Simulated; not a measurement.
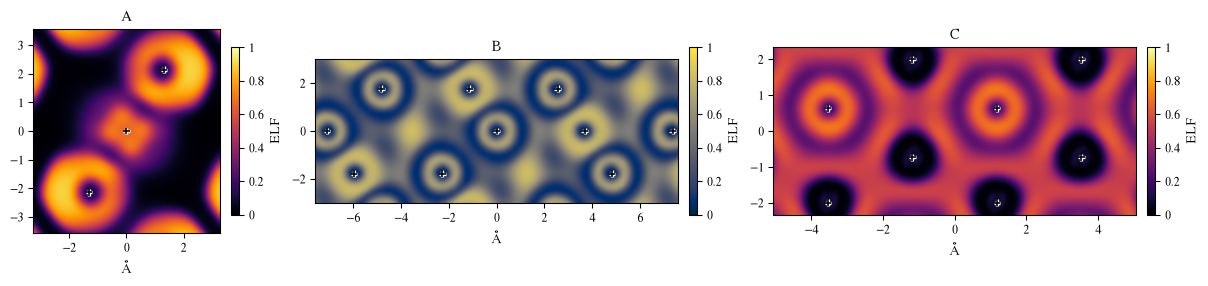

The electron localisation function of 3 systems, each on a plane through atoms (crosses mark nuclei in the plane).

Method: DFT r2SCAN, scalar-relativistic, plane waves, PAW.

System 1: PtSe₂, the (110) plane of the conventional cell. Space group P-3m1; a structure from a database of computed crystals, not necessarily the ambient phase.

```cif
data_structure
_symmetry_space_group_name_H-M 'P 1'
_symmetry_Int_Tables_number 1
_cell_length_a 3.7175
_cell_length_b 3.7175
_cell_length_c 5.8219
_cell_angle_alpha 90.000
_cell_angle_beta 90.000
_cell_angle_gamma 120.000
_cell_volume 69.68
loop_
_atom_site_label
_atom_site_type_symbol
_atom_site_fract_x
_atom_site_fract_y
_atom_site_fract_z
_atom_site_occupancy
Pt1 Pt 0.00000 0.00000 0.00000 1
Se1 Se 0.66667 0.33333 0.77479 1
Se2 Se 0.33333 0.66667 0.22521 1
```

System 2: Ti₂C, the (110) plane of the conventional cell. Space group R-3m; a structure from a database of computed crystals, not necessarily the ambient phase; computed without spin polarisation.

System 3: Al₂Ru, the (010) plane of the conventional cell. Space group C2; a structure from a database of computed crystals, not necessarily the ambient phase; changed on purpose from its base cell (atom 5 (Ru) moved -0.050 A along Cartesian [0 0 1]); not relaxed (largest force 0.8 eV/Å); computed without spin polarisation.

Q: Match each panel to its system.

A: Panel A is system 1, PtSe₂: the plane holds Pt and Se. Pt–Se (2.52 Å): the ELF is about 0.50 at the midpoint. Panel B is system 2, Ti₂C: the plane holds Ti and C. Ti–C (2.11 Å): the ELF peaks at about 0.80 in the valence shell of C, 0.7 Å from its nucleus, and is about 0.25 at the midpoint. Panel C is system 3, Al₂Ru: the plane holds Al and Ru.

Wall time of the runs: r2SCAN cell relaxation (2 runs, 3 atoms), 1.9 to 8.5 min each; r2SCAN single point (6 atoms), 6.5 min. They ran on one thread of various AMD EPYC and Arm Neoverse processors. Launch command: `dft run input.yaml --threads 1 --pin off --max-ram 2560MiB --backend cpu --events-out ev --progress --plain --runs-dir out`. This isn't a like-for-like benchmark. The hosts were shared, so the times are rough. The program was a development build.
